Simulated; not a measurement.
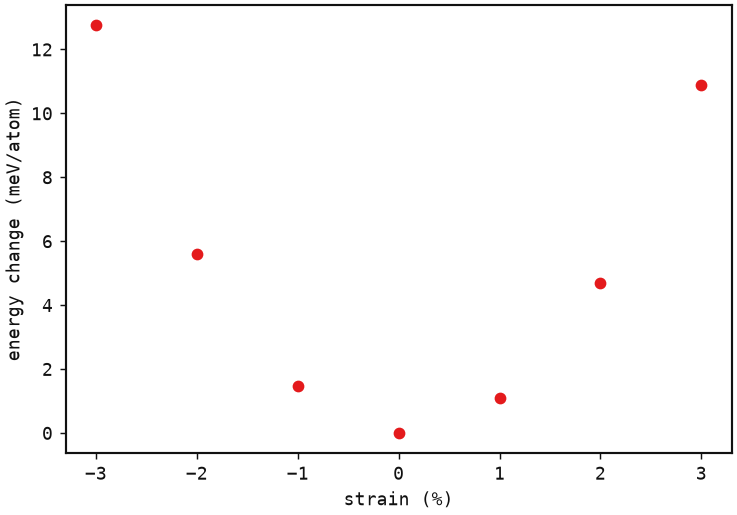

The picture above shows the energy change against strain.

Calculation: energy, stress and cell of a relaxed crystal along a series of strains, atoms and what the cell freedom names relaxed within the symmetry; stress is positive in compression; plane waves with PAW datasets, Γ-centred k mesh; energies extrapolated to zero smearing. Level: PBEsol, no spin polarisation.

### For which of these solids was it computed?
A. NbP, I4_1md (No. 109), 15.6 Å³/atom, strain kind clamped c
B. AlGaAs₂, R3m (No. 160), 22.8 Å³/atom, strain kind biaxial ab
C. Ge, P6_3/mmc (No. 194), 22.8 Å³/atom, strain kind clamped c

A, NbP: energy change from 0.00 meV/atom to 12.75 meV/atom. The others give: AlGaAs₂, energy change from 0.00 meV/atom to 38.89 meV/atom; Ge, energy change from 0.00 meV/atom to 25.01 meV/atom.

For AlGaAs₂, limits of the calculation: a crossing between the sampled k points may be missed.

For Ge, limits of the calculation: the gap is small or closes, and spin-orbit coupling could change it.

For NbP, limits of the calculation: given cell holds a small stress on this mesh.

Time and hardware: 19 timed runs behind this (inputs of 4 to 12 atoms) took 22 s to 4 min of wall time each (median 39 s), on one thread of various AMD EPYC, Arm Neoverse and Intel Xeon processors. The hosts were shared with other jobs. The program was a development build.
